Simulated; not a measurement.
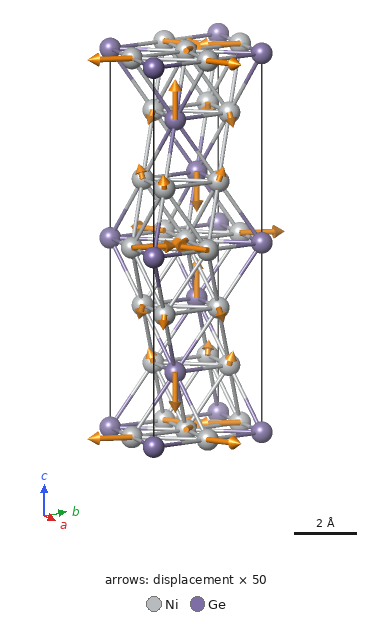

This is a relaxation of an interface cell of composition Ni$_{3}$Ge. The starting structure is drawn; orange arrows show the displacements, 50 times their true length.

A ball-and-stick model of the cell of the calculation, seen slightly off an axis.

Case: symmetric tilt boundary Sigma 3 (1 1 1), mirror on a plane, shift [0, 0].

The calculation used DFT PBE, scalar-relativistic, plane waves, PAW. Set-up: plane-wave cutoff 420 eV; k-point mesh 12 × 12 × 3; occupations gaussian; smearing width 0.1 eV; no spin polarisation; cell relaxed at fixed a, b, alpha, beta, gamma; force threshold 0.02 eV/Å; at most 60 steps.

Q: What did the optimiser do to the structure, and how much energy did it gain?

A: After 3 accepted moves (4 points after the start) the energy has fallen by 46.1 meV per cell of the calculation. The largest force component goes from 0.39 to 0.0097 eV/Å. The pressure goes from 0.24 to 0.44 GPa. At 1 point the geometry stayed and the basis and grid were re-selected for the new cell (energy shift of 0.1 meV per cell of the calculation at most each time). The largest moves relative to the cell, 0.030 Å, are those of Ni atoms. By element the largest moves are Ni 0.030 Å, Ge 0.027 Å. Cell: a = b unchanged at 5.060 Å, c 12.394 → 12.381 Å (−0.1 %). Volume −0.1 %. Some distances before and after: Ni–Ni 2.530 → 2.478 Å, Ni–Ni 2.530 → 2.582 Å, Ni–Ni 2.530 → 2.510 Å, Ge–Ni 2.530 → 2.544 Å.

Limits of the set-up: an element that often carries a moment was run without spin polarisation.

Timing: a run of the PBE cell relaxation behind this (24 atoms in its input) needed 6 min on 4 threads of Arm Neoverse V1, with a peak memory of 2.9 GiB. The command was `dft run input.yaml --threads 4 --pin off --max-ram 11264MiB --backend cpu --events-out ev --progress --plain --runs-dir out`. The host was shared, and the program was a development build.
